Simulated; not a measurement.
**Run report: BN, single-point calculation**

BN (2 atoms in the cell), computed with DFT, r2SCAN, plane waves, PAW, no spin polarisation.

The structure derives from an entry of the Crystallography Open Database. Figures and captions count atoms from 1; the log counts them from 0 in places.

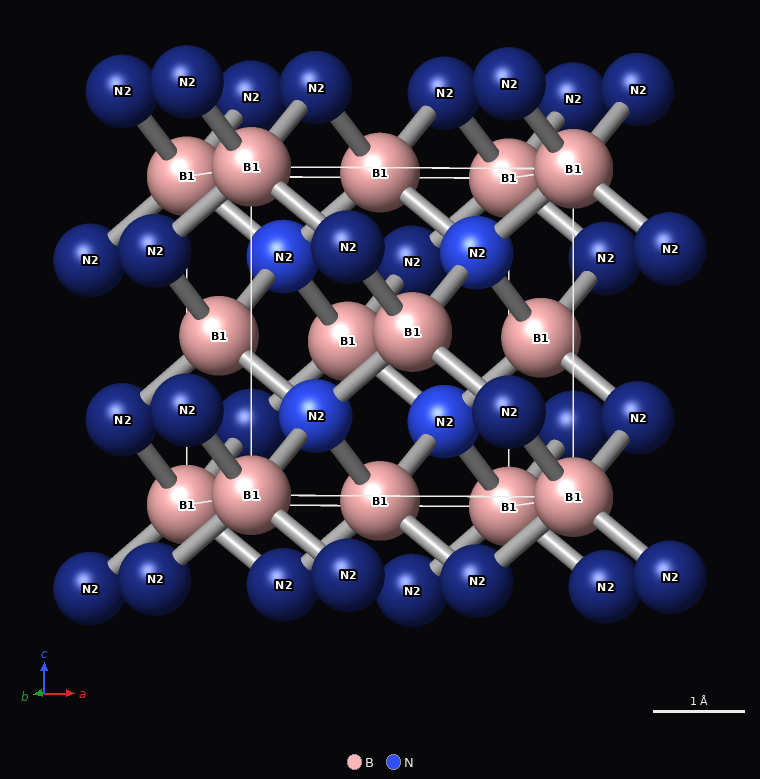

**Figure 1.** The structure (ball-and-stick view of the cell 4 times as large as that of the calculation, set on its symmetry axes, seen at an oblique angle; neighbours outside the cell are drawn fainter; atoms are numbered from 1 in the order of the input). Near neighbours in the crystal (not all of them lie inside the picture): B has 4 N at 1.56 Å; N has 4 B at 1.56 Å.

Key numbers

| quantity | value |
| --- | --- |
| outcome | converged |
| space group (tolerance 0.01 Å) | F-43m (216) |
| electrons treated | 8 |
| free energy | −544.0066 eV |
| Fermi energy | 13.636 eV |
| gap on the k-point mesh | 5.21 eV |
| pressure | 0.04 GPa |
| largest force (length of the vector) | under 0.001 eV/Å |
| hardware | 4 threads of Arm Neoverse V1, 24 GiB of memory available, shared host |
| wall time | 1.7 s (CPU time 5.9 s) |
| peak memory | 0.33 GiB |

Notes

Settings noted for this run: kpoints.mp_grid.shift = [0.5, 0.5, 0.5], hamiltonian.xc = "r2scan". Warnings of the run: the k-point mesh lowers the symmetry that the run can use.

Input file
```yaml
crystal:
  lattice:
    - [0.0, 1.8048042025, 1.8048042025]
    - [1.8048042025, 0.0, 1.8048042025]
    - [1.8048042025, 1.8048042025, 0.0]
  atoms:
    - { symbol: B, position: [0.0, 0.0, 0.0] }
    - { symbol: "N", position: [0.75, 0.75, 0.75] }
basis:
  ecutwfc: 500
  ecutrho_ratio: 4
kpoints:
  mp_grid: { grid: [12, 12, 12], shift: [0.5, 0.5, 0.5] }
hamiltonian:
  xc: r2scan
scf:
  occupations: { method: gaussian, width: 0.05 }
output:
  forces: true
  stress: true
  write_density: true
  write_potential: true
  elf: true
  volumetric_format: npy
```

Run as:
```bash
dft run input.yaml --threads 4 --pin off --max-ram 7168MiB --backend cpu --events-out ev --progress --plain --runs-dir out
```

The program's output
```
Warning: crystal.symmetry: narrowed to the stabiliser of the k-point mesh — unitary ops 24 → 6; excluded 18 operations that carry a point of the 12×12×12 mesh (shift [0.5, 0.5, 0.5]) off the mesh (the run samples exactly the mesh kpoints.mp_grid names, as under crystal.symmetry.detect: false, and its converged state has the mesh's symmetry, not the crystal's; ε∞, the Born charges and the force constants of a linear response (`dielectric:` by the response, `phonons.method: dfpt`) are averaged over those of the crystal's operations that the state keeps within a tolerance, where `mesh_tensors`, `unaveraged_element` or `gamma_mean_max_change_ev_ang2` stands beside them; a row that `dielectric.field_direction` solves alone is averaged likewise, with nothing beside; a Γ-centred mesh of equal divisions is mapped onto itself by every operation and keeps the whole group, as does a half-shifted one under kpoints.further_shifts: images)
Engine: dft, aarch64-unknown-linux-gnu
Pseudopotentials: kind: paw
Pseudopotential: B, paw, valence charge 3, recommended cutoff 500 eV (meta_gga), B.paw
Pseudopotential: N, paw, valence charge 5, recommended cutoff 500 eV (meta_gga), N.paw
Functional definition: r2SCAN
  parameter k0 = 0.174
  parameter k1 = 0.065
  parameter a1 = 4.9479
  exchange = r2scan_x(k0 = k0, k1 = k1, a1 = a1)
  correlation = r2scan_c
Crystal: 2 atoms, lattice volume = 11.758 Å³
Basis set: ecut = 500 eV, 307 PW (Γ), exchange–correlation on 80×80×80 points (64 copies of the dense FFT grid, shifted against one another)
Bands: 8, of which v1, the nominal top of the filled ones, is band 4 counted from 1 (3 counted from 0)
Symmetry: 6 space group operations
k-points: 182 of 1728 (time reversal used)
Non-local potential: B, projectors of the file, l = 0: 2, l = 1: 2, l = 2: 1
Non-local potential: N, projectors of the file, l = 0: 2, l = 1: 2, l = 2: 1
PAW form: soft (Blöchl's): semilocal exchange-correlation on the pseudo side does not see the compensation charge
PAW frozen core: B, regenerated for the run's functional (the file was generated under x = pbe(κ = 0.804, μ = 0.2195149727645171), c = pbe(β = 0.06672455060314922))
PAW frozen core: N, regenerated for the run's functional (the file was generated under x = pbe(κ = 0.804, μ = 0.2195149727645171), c = pbe(β = 0.06672455060314922))
PAW one-centre angular grid: B, 302 points (default); XC on 160 Gauss nodes
PAW one-centre angular grid: N, 302 points (default); XC on 160 Gauss nodes
Initial density: superposition of atomic densities (neutral atoms: chi_scale 0, normalization atom), corrected by the library's trained network
Initial wavefunctions: pseudopotential atomic-orbital guess
Functional: x = r2scan, c = r2scan; τ floored in thin density (d = 2e-4 eV/Å³)
SCF iter   1: F=—  HF=-543.914214 eV  |F-HF|=—  |Δ(HF+E_count)|=         —  Δρ=1.17e-2  dr2=1.22e-2  dr2_τ=3.29e-1  ethr=1.77e-3  ⟨swp⟩=4.6  Hψ=9593  notcnv=0
preconditioner: auto → none  [insulator: Δε(μ)=5.152 eV  Ē_g=21.381 eV  σ=0.050 eV  W_gap=1.00  n_scr=0 (ndim 8)  ℏωp=30.6 eV  f_vac=0.000  D(μ)=0.00/eV (n_scr^D=0)  ε∞_Penn≈3.1]
SCF iter   2: F=—  HF=-544.006360 eV  |F-HF|=—  |Δ(HF+E_count)|=   9.21e-2  Δρ=6.54e-3  dr2=1.85e-3  dr2_τ=2.28e-4  ethr=1.53e-4  ⟨swp⟩=2.0  Hψ=4368  notcnv=0
SCF iter   3: F=—  HF=-544.006608 eV  |F-HF|=—  |Δ(HF+E_count)|=   2.48e-4  Δρ=1.59e-3  dr2=1.09e-4  dr2_τ=2.90e-5  ethr=2.31e-5  ⟨swp⟩=2.0  Hψ=1904  notcnv=0
SCF iter   4: F=—  HF=-544.006622 eV  |F-HF|=—  |Δ(HF+E_count)|=   1.46e-5  Δρ=1.61e-4  dr2=1.58e-6  dr2_τ=1.72e-7  ethr=1.37e-6  ⟨swp⟩=2.0  Hψ=2179  notcnv=0
SCF iter   5: F=—  HF=-544.006623 eV  |F-HF|=—  |Δ(HF+E_count)|=   2.56e-7  Δρ=6.21e-5  dr2=3.70e-7  dr2_τ=1.69e-8  ethr=1.97e-8  ⟨swp⟩=2.6  Hψ=2204  notcnv=0
SCF iter   6: F=-544.006623 eV  HF=-544.006623 eV  |F-HF|=2.59e-9  |Δ(HF+E_count)|=   4.22e-9  Δρ=1.07e-5  dr2=9.73e-9  dr2_τ=2.30e-10  ethr=1.25e-9  ⟨swp⟩=8.9  Hψ=9992  notcnv=0
SCF 1 converged in 6 iterations: F = -544.006623 eV  dr2 = 9.73e-9
  greatest PAW one-centre occupation: 0.797 electrons in one spin orbital (limit 2), on the N atom at site 1 (counted from 0), in its partial waves of l = 0
```

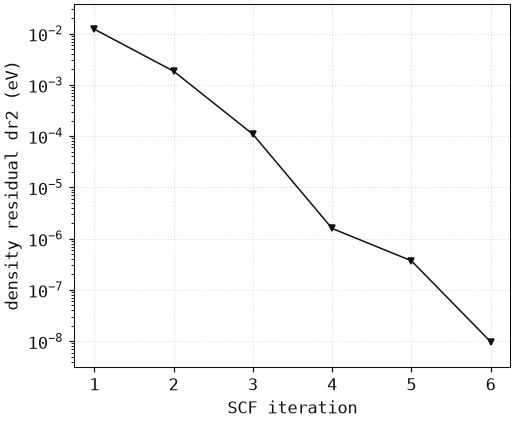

**Figure 2.** Convergence of the self-consistent field: density residual dr2 against the SCF iteration. The residual falls at every step.

```
SCF converged after 6 iterations
Free energy (F): -544.006623 eV
Harris-Foulkes:  -544.006623 eV  (|F-HF|=2.59e-9)
Internal energy: -544.006623 eV  (E = F + TS)
E sigma→0 (E₀):  -544.006623 eV
Fermi energy:    13.636227 eV
--- Per-component energies (eV) ---
  E_band       = 22.331994
  E_kinetic    = 186.172117
  E_local      = -174.769049  (includes V_loc(G=0)·N_el)
  E_nonlocal   = 55.887480
  E_hartree    = 49.520728
  E_xc         = -92.367607
  E_vxc        = -127.842304  (∫ρ·V_xc dr)
  E_paw        = -209.482342  (= ΣΔE_a)
  E_vpaw       = -23.157203  (= ΣTr[D̂ρ^β])
  E_aug_tail   = 0.000018  (compensation charges beyond the density's cutoff)
  E_vtau       = 7.000603  (kinetic-family band-sum trace: ∫τ·v_τ [+ j·A + Jᵃ·Aᵃ] dr)
  E_ewald      = -358.919961
  E_core_change = -0.048007  (= ΣΔE_core)
  E_smearing   = -0.000000  (= −TS)
  E_closure    = -0.000000  (closes the sum)
  Σ components = -544.006623   (vs F -544.006623, Δ=0.00e0)
--- Forces (eV/Å), atoms counted from 1 ---
  atom   1  B      0.00000357     0.00000357     0.00000357
  atom   2  N     -0.00000360    -0.00000360    -0.00000360
  max |Σ_I F_I| component: 2.35e-8 eV/Å
--- Stress (GPa, compression-positive) ---
        0.040721      -0.000076      -0.000076
       -0.000076       0.040721      -0.000076
       -0.000076      -0.000076       0.040721
  P = ⅓ Tr σ = 0.0407 GPa (0.407 kbar)
--- Band table (eV; the first three rows and the last of 182) ---
  k-point 0: bands = ["-10.2151", "10.8265", "11.0324", "11.0324", "20.7363", "20.7439", "20.7439", "22.3296"]
  k-point 1: bands = ["-9.9817", "9.7614", "10.5042", "10.9477", "20.9184", "20.9330", "21.3677", "23.0779"]
  k-point 2: bands = ["-9.4076", "7.4996", "9.9401", "10.5471", "21.2930", "21.5411", "22.0688", "24.5002"]
  k-point 181: bands = ["-5.8474", "0.1453", "8.3966", "8.8713", "21.9983", "22.6947", "23.0681", "27.7429"]
```

File rho_z.tsv
```
# z_ang	rho[e/angstrom^3]
# format = dft-planar-average/11
# lattice	0.000000000	1.804804202	1.804804202
# lattice	1.804804202	0.000000000	1.804804202
# lattice	1.804804202	1.804804202	0.000000000
# sites	2
# site	5	0.000000000	0.000000000	0.000000000
# site	7	2.707206304	2.707206304	2.707206304
0.000000	7.289361e-1
0.127619	5.897704e-1
0.255238	4.817879e-1
0.382857	4.053682e-1
0.510476	3.556531e-1
0.638095	3.280033e-1
0.765714	3.205795e-1
0.893333	3.349214e-1
1.020951	3.738731e-1
1.148570	4.404344e-1
1.276189	5.371935e-1
1.403808	6.606997e-1
1.531427	7.960233e-1
1.659046	9.238920e-1
1.786665	1.032439e0
1.914284	1.113319e0
2.041903	1.149928e0
2.169522	1.122678e0
2.297141	1.027671e0
2.424760	8.849990e-1
```

File v_z.tsv
```
# z_ang	v_es[eV]	v_tot[eV]
# format = dft-planar-average/11
# xc	r2scan
# density_cutoff_ev	2000
# datasets	B=:simpson_from_first_knot:soft:shift=0	N=:simpson_from_first_knot:soft:shift=0
# lattice	0.000000000	1.804804202	1.804804202
# lattice	1.804804202	0.000000000	1.804804202
# lattice	1.804804202	1.804804202	0.000000000
# sites	2
# site	5	0.000000000	0.000000000	0.000000000
# site	7	2.707206304	2.707206304	2.707206304
0.000000	-3.895766e0	-1.892471e1
0.127619	-1.757921e0	-1.575669e1
0.255238	5.487616e-1	-1.230228e1
0.382857	2.918880e0	-8.867735e0
0.510476	5.425235e0	-5.607543e0
0.638095	7.861593e0	-2.694832e0
0.765714	9.792286e0	-6.206817e-1
0.893333	1.098903e1	4.035728e-1
1.020951	1.128460e1	3.882937e-1
1.148570	1.051795e1	-9.076144e-1
1.276189	8.765929e0	-3.481996e0
1.403808	6.301082e0	-6.903264e0
1.531427	3.538256e0	-1.059412e1
1.659046	7.976727e-1	-1.408924e1
1.786665	-1.771914e0	-1.728238e1
1.914284	-4.032005e0	-2.012235e1
2.041903	-5.745261e0	-2.217306e1
2.169522	-6.640799e0	-2.312745e1
2.297141	-6.571635e0	-2.294429e1
2.424760	-5.590361e0	-2.148252e1
```

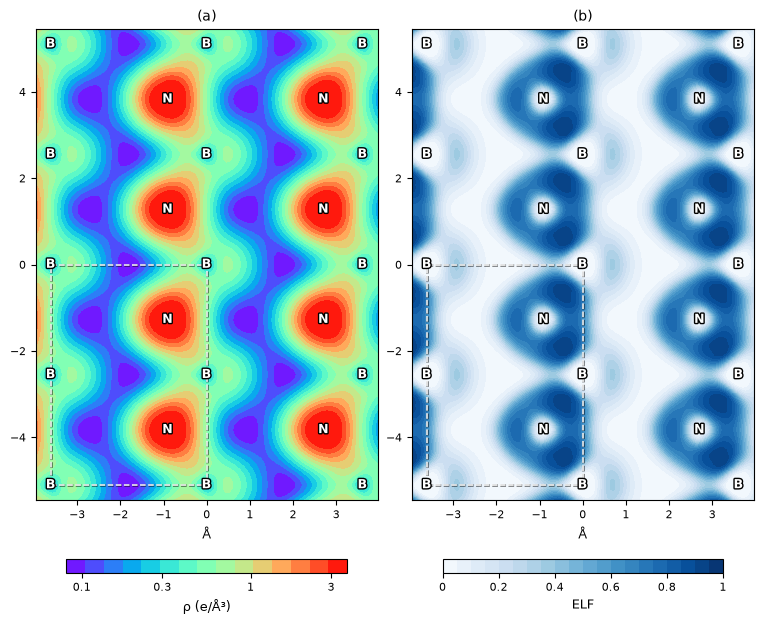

**Figure 3.** (a) valence pseudo-density; (b) electron localisation function on the (011) plane of the conventional cell. Away from the nuclei the density in this plane falls to 0.08 e/Å³ at its lowest. The fields are those of the smooth PAW valence density.

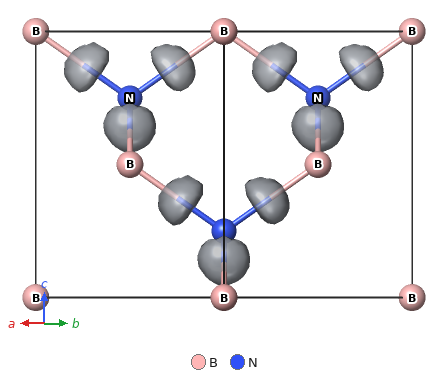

**Figure 4.** Isosurface of the electron localisation function at 0.85 (grey), seen along [110]. Core shells and regions of very low density are left out. Sticks mark near contacts. The outline is the cell set on symmetry axes. Profiles from the grid: B–N (1.56 Å): the ELF peaks at about 0.95 between the atoms (a shared but strongly polarised pair).
